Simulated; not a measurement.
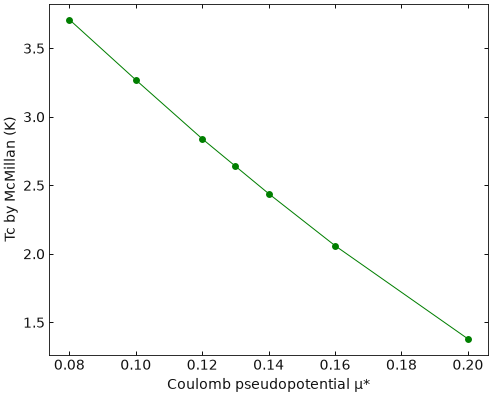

Plotted: Tc by McMillan against Coulomb pseudopotential μ* for LaHg₂, space group P6/mmm (No. 191).

Structure:
```
CELL_PARAMETERS angstrom
5.08770 0.00000 0.00000
-2.54385 4.40608 0.00000
0.00000 0.00000 3.61592
ATOMIC_POSITIONS crystal
La 0.00000 0.00000 0.00000
Hg 0.33333 0.66667 0.49951
Hg 0.66667 0.33333 0.50049
```

How it was computed, with an electronic-structure code: plane-wave density functional theory, PAW datasets, Methfessel-Paxton smearing 0.2 eV: electron-phonon coupling from a displaced supercell and closed forms of the transition temperature against the Coulomb pseudopotential; spin fluctuations left out. Level: PBE, no spin polarisation.

- PAW set: soft_2
- wave cutoff: 420 eV
- k mesh: 8×8×10
- supercell: (2, 2, 2)
- fine mesh: 16×16×20

From this curve and the settings, what does the calculation give for the Tc by Allen–Dynes at the same points?

The Tc by Allen–Dynes falls from 3.91 K at Coulomb pseudopotential μ* 0.08 to 1.42 K at 0.20.

```
Coulomb pseudopotential μ*  Tc by Allen–Dynes (K)
                      0.08                   3.91
                      0.10                   3.42
                      0.12                   2.97
                      0.13                   2.75
                      0.14                   2.53
                      0.16                   2.13
                      0.20                   1.42
```

Keep in mind: no spin-orbit coupling, which matters for these elements; not converged in the fine mesh; small supercell, couplings not converged in it.

Time and hardware: the PBE phonon run behind this took 4.6 min of wall time on 8 threads of Intel Xeon Platinum 8259CL (Skylake/Cascade Lake), with a peak memory of 7.8 GiB. Launch command: `dft run input.yaml --threads 8 --pin off --max-ram 15360MiB --backend cpu --events-out ev --progress --plain --runs-dir out`. The host was shared, and the program was a development build.
